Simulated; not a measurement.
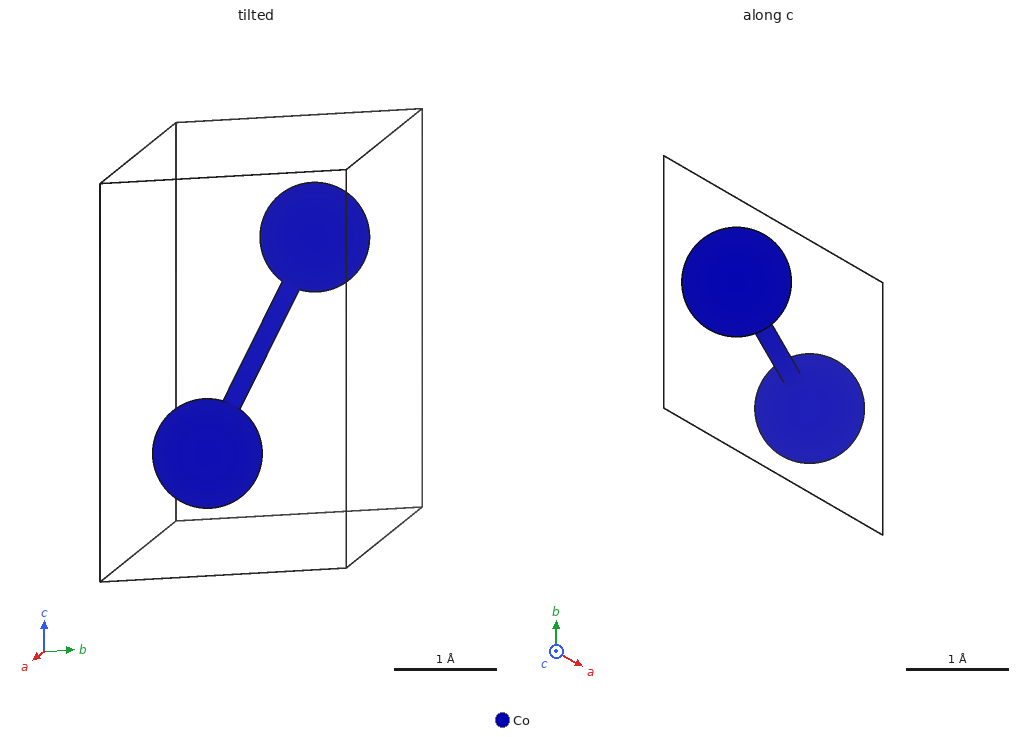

The crystal in a ball-and-stick representation, seen slightly off an axis and along the c axis. One unit cell is framed, with atoms on its boundary repeated.

Cell parameters: a = 2.50 Å, b = 2.49 Å, c = 4.06 Å, α = 90.00°, β = 90.00°, γ = 120.12°.

Connected in the drawing: Co–Co up to 2.71 Å (cut-off distances).

**How many atoms make up the cell?**

2 (cobalt), counting shared atoms by their share.

**What kind of network do the bonds form?**

The bonds build a three-dimensional framework.

**What is the undistorted parent?**

Strictly the space group is C2/m (No. 12, within 0.01 Å). It is a distorted form of a primitive hexagonal structure, space group P6_3/mmc (No. 194) within 0.25 Å: hexagonal close-packed (Mg type).

The initial geometry was a structure listed in the Materials Project. The cell was then strained or its atoms displaced on purpose. It was run through an electronic-structure code as a DFT input.

At this level of theory the cell isn't at rest (stretched, at -11 GPa), so its distances can differ from those at equilibrium, the more so the softer the solid.

Timing: the PBEsol single point behind this (2 atoms in its input) needed 2.6 min on one thread of Intel Xeon at 2.7 GHz, with a peak memory of 1.5 GiB. The command was `dft run input.yaml --threads 1 --pin off --max-ram 2560MiB --backend cpu --events-out ev --progress --plain --runs-dir out`. The host was shared, and the program was a development build.
